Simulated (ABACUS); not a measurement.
# Run report: InP, band-structure run (part 2 of 2)

Continued. System: InP (P6₃mc, 4 atoms in the cell). Method: Kohn-Sham DFT of a periodic cell, PBE, unnamed-code NC PBE, no spin polarisation (ABACUS 3.10.1); cutoff 1360.57 eV, fermi-dirac of 0.05 eV. The structure derives from a Materials Project entry. It belongs to a series of runs on one base structure; here: bands on the converged density.

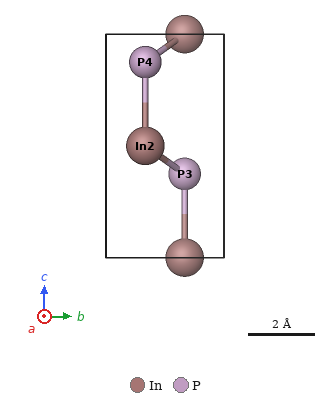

Figure 1. The structure as given in the input (ball-and-stick view of the cell of the calculation, along the a axis; atoms are numbered from 1 in the order of the input).

**Output, continued**
```
 STATE ENERGY(eV) AND OCCUPATIONS    NSPIN == 1
 1/93 kpoint (Cartesian) = 0.0000 0.0000 0.0000 (2928 pws)
       1       -7.46936      0.0215054
       2       -7.36602      0.0215054
       3       -7.36006      0.0215054
       4       -7.36006      0.0215054
       5       -7.33957      0.0215054
       6       -7.33957      0.0215054
       7       -7.24023      0.0215054
       8       -7.24023      0.0215054
       9       -7.20792      0.0215054
      10       -7.20792      0.0215054
      11       -4.45943      0.0215054
      12       -2.84317      0.0215054
      13        1.24234      0.0215054
      14        5.93508      0.0215054
      15        5.93508      0.0215054
      16        6.85403      0.0215048
      17        6.95711      0.0215006
      18        6.95711      0.0215006
      19        7.72407    2.09738e-05
      20        8.22411    9.52496e-10
      21        10.8909    6.53518e-33
      22        10.8909    6.53518e-33
      23        11.2473    5.24616e-36
      24        12.4601    1.53243e-46
      25        12.4601    1.53243e-46
      26        14.8654    1.96450e-67
      27        14.8654    1.96450e-67
      28        15.0082    1.12990e-68

 2/93 kpoint (Cartesian) = 0.011996 0.0069258 0.0000 (2928 pws)
       1       -7.47080      0.0215054
       2       -7.36568      0.0215054
       3       -7.36217      0.0215054
       4       -7.35883      0.0215054
       5       -7.33808      0.0215054
       6       -7.33803      0.0215054
       7       -7.24073      0.0215054
       8       -7.24014      0.0215054
       9       -7.20875      0.0215054
      10       -7.20758      0.0215054
      11       -4.43591      0.0215054
      12       -2.82506      0.0215054
      13        1.25587      0.0215054
      14        5.72100      0.0215054
      15        5.88948      0.0215054
      16        6.59568      0.0215054
      17        6.83444      0.0215050
      18        6.93008      0.0215026
      19        8.03250    4.39718e-08
      20        8.42491    1.71690e-11
      21        10.8402    1.80284e-32
      22        10.9437    2.27325e-33
      23        11.3009    1.79555e-36
      24        12.4350    2.53027e-46
      25        12.5422    2.96746e-47
      26        14.6986    5.51981e-66
      27        14.8333    3.73721e-67
      28        14.9247    5.99715e-68

 3/93 kpoint (Cartesian) = 0.023992 0.013852 0.0000 (2933 pws)
       1       -7.47495      0.0215054
       2       -7.37215      0.0215054
       3       -7.36079      0.0215054
       4       -7.35536      0.0215054
       5       -7.33377      0.0215054
       6       -7.33361      0.0215054
       7       -7.24219      0.0215054
       8       -7.23975      0.0215054
       9       -7.21112      0.0215054
      10       -7.20658      0.0215054
      11       -4.36575      0.0215054
      12       -2.77167      0.0215054
      13        1.29411      0.0215054
      14        5.23771      0.0215054
      15        5.76467      0.0215054
      16        5.99918      0.0215054
      17        6.75078      0.0215053
      18        6.85112      0.0215048
      19        8.48689    4.97031e-12
      20        8.84578    3.79397e-15
      21        10.7516    1.05989e-31
      22        11.0903    1.21211e-34
      23        11.4309    1.33223e-37
      24        12.4015    4.95244e-46
      25        12.7784    2.63349e-49
      26        14.3074    1.38167e-62
      27        14.7496    1.99140e-66
      28        14.7715    1.28479e-66

 4/93 kpoint (Cartesian) = 0.035988 0.020777 0.0000 (2934 pws)
       1       -7.48130      0.0215054
       2       -7.38473      0.0215054
       3       -7.35622      0.0215054
       4       -7.35022      0.0215054
       5       -7.32691      0.0215054
       6       -7.32679      0.0215054
       7       -7.24442      0.0215054
       8       -7.23874      0.0215054
       9       -7.21475      0.0215054
      10       -7.20503      0.0215054
      11       -4.25007      0.0215054
      12       -2.68625      0.0215054
      13        1.34926      0.0215054
      14        4.68037      0.0215054
      15        5.36393      0.0215054
      16        5.58813      0.0215054
      17        6.61176      0.0215054
      18        6.72885      0.0215053
      19        8.87422    2.14819e-15
      20        9.19991    3.18511e-18
      21        10.7889    5.02684e-32
      22        11.2948    2.02782e-36
      23        11.5208    2.20862e-38
      24        12.5023    6.59209e-47
      25        13.1440    1.75954e-52
      26        13.8977    4.99656e-59
      27        14.5369    1.40070e-64
      28        14.7500    1.97659e-66

 5/93 kpoint (Cartesian) = 0.047983 0.027703 0.0000 (2928 pws)
       1       -7.48916      0.0215054
       2       -7.40046      0.0215054
       3       -7.35068      0.0215054
       4       -7.34429      0.0215054
       5       -7.31837      0.0215054
       6       -7.31810      0.0215054
       7       -7.24715      0.0215054
       8       -7.23672      0.0215054
       9       -7.21920      0.0215054
      10       -7.20304      0.0215054
      11       -4.09108      0.0215054
      12       -2.57518      0.0215054
      13        1.40554      0.0215054
      14        4.14765      0.0215054
      15        4.73136      0.0215054
      16        5.38874      0.0215054
      17        6.41619      0.0215054
      18        6.57878      0.0215054
      19        9.13940    1.06842e-17
      20        9.33921    1.96433e-19
      21        11.0507    2.67682e-34
      22        11.4860    4.42681e-38
      23        11.5026    3.18109e-38
      24        12.8460    6.81163e-50
      25        13.6087    1.61707e-56
      26        13.6166    1.38231e-56
      27        14.3218    1.03446e-62
      28        14.8320    3.83194e-67

 6/93 kpoint (Cartesian) = 0.059979 0.034629 0.0000 (2934 pws)
       1       -7.49766      0.0215054
       2       -7.41772      0.0215054
       3       -7.34486      0.0215054
       4       -7.33854      0.0215054
       5       -7.30929      0.0215054
       6       -7.30828      0.0215054
       7       -7.25008      0.0215054
       8       -7.23343      0.0215054
       9       -7.22392      0.0215054
      10       -7.20072      0.0215054
      11       -3.89304      0.0215054
      12       -2.44917      0.0215054
      13        1.43667      0.0215054
      14        3.69881      0.0215054
      15        4.12852      0.0215054
      16        5.18985      0.0215054
      17        6.16994      0.0215054
      18        6.41900      0.0215054
      19        9.17258    5.50204e-18
      20        9.45172    2.06986e-20
      21        11.2038    1.25109e-35
      22        11.5770    7.17789e-39
      23        11.6592    1.38551e-39
      24        13.2566    1.84930e-53
      25        13.6759    4.21629e-57
      26        14.1277    5.01817e-61
      27        14.1431    3.69205e-61
      28        15.0636    3.72927e-69

[... levels at 87 further k points ...]

 --------------------------------------------
 !FINAL_ETOT_IS -3991.538815151645 eV
 --------------------------------------------

 Output bands in file: OUT.InP/BANDS_1.dat
```

**Standard output**
```
ABACUS v3.10.1

               Atomic-orbital Based Ab-initio Computation at UStc

%%%%%%%%%%%%%%%%%%%%%%%%%%%%%%%%%%%%%%%%%%%%%%%%%%%%%%%%%%%%%%%%%%%%%%%%%%%%%%%%%%%%%%%%%%%%%%%%%%%%%%%%%
 Warning: the number of valence electrons in pseudopotential > 3 for In: [Kr] 4d10 5s2 5p1
 Pseudopotentials with additional electrons can yield (more) accurate outcomes, but may be less efficient.
 If you're confident that your chosen pseudopotential is appropriate, you can safely ignore this warning.
%%%%%%%%%%%%%%%%%%%%%%%%%%%%%%%%%%%%%%%%%%%%%%%%%%%%%%%%%%%%%%%%%%%%%%%%%%%%%%%%%%%%%%%%%%%%%%%%%%%%%%%%%

 UNIFORM GRID DIM        : 54 * 54 * 90
 UNIFORM GRID DIM(BIG)   : 18 * 18 * 30
 ---------------------------------------------------------
 ---------------------------------------------------------
 SPIN    KPOINTS         PROCESSORS  THREADS     NBASE
 1       93              4           4           62
 ---------------------------------------------------------
 Use Systematically Improvable Atomic bases
 ---------------------------------------------------------
 ELEMENT ORBITALS        NBASE       NATOM       XC
 In      2s2p2d-8au      18          2
 P       2s2p1d-7au      13          2
 ---------------------------------------------------------
 Initial plane wave basis and FFT box
 ---------------------------------------------------------
 -------------------------------------------
 NONSELF-CONSISTENT :
 -------------------------------------------
 START CHARGE      : file
 ITER       ETOT/eV          EDIFF/eV         DRHO
 GE1     -3.99153882e+03   0.00000000e+00   0.0000e+00
```

The run was set up as follows.

**The input**
```
INPUT_PARAMETERS
suffix              InP
calculation         nscf
basis_type          lcao
pseudo_dir          ./
orbital_dir         ./
symmetry            -1
dft_functional      pbe
ecutwfc             100.0
pseudo_rcut         10
nspin               1
nbands              28
ks_solver           genelpa
smearing_method     fd
smearing_sigma      0.00367493
scf_thr             1e-07
scf_nmax            100
mixing_type         broyden
mixing_beta         0.7
init_chg            file
out_band            1
```

**File STRU**
```
ATOMIC_SPECIES
In 114.8180 In.upf
P 30.9738 P.upf

NUMERICAL_ORBITAL
In_confined-atom_8au_2s2p2d.orb
P_confined-atom_7au_2s2p1d.orb

LATTICE_CONSTANT
1.8897261246

LATTICE_VECTORS
4.1681106533 0.0000000000 0.0000000000
-2.0840553266 3.6096897115 0.0000000000
0.0000000000 0.0000000000 6.8399900700

ATOMIC_POSITIONS
Direct

In
0.0
2
0.3333333333 0.6666666667 0.0001962500 1 1 1
0.6666666667 0.3333333333 0.5001962500 1 1 1

P
0.0
2
0.3333333333 0.6666666667 0.3748047500 1 1 1
0.6666666667 0.3333333333 0.8748047500 1 1 1
```

**File KPT**
```
K_POINTS
12
Line
0.00000000 0.00000000 0.00000000 10 // G
0.50000000 0.00000000 0.00000000 10 // M
0.33333333 0.33333333 0.00000000 10 // K
0.00000000 0.00000000 0.00000000 10 // G
0.00000000 0.00000000 0.50000000 10 // A
0.50000000 0.00000000 0.50000000 10 // L
0.33333333 0.33333333 0.50000000 10 // H
0.00000000 0.00000000 0.50000000 1 // A
0.50000000 0.00000000 0.50000000 10 // L
0.50000000 0.00000000 0.00000000 1 // M
0.33333333 0.33333333 0.00000000 10 // K
0.33333333 0.33333333 0.50000000 1 // H
```

Launch command:
```bash
OMP_NUM_THREADS=1 mpirun -np 4 abacus > log
```

**Results in brief**

```csv
quantity,value
outcome,converged
space group (tolerance 0.01 Å),P6₃mc (186)
electrons treated,36
Fermi energy of the self-consistent step,7.361 eV
gap on the band path,0.77 eV
hardware,"4 threads of AMD EPYC (Zen 5), 16 GiB of memory available, shared host"
```

**Notes**

Points of doubt noted for this run: home made orbitals.
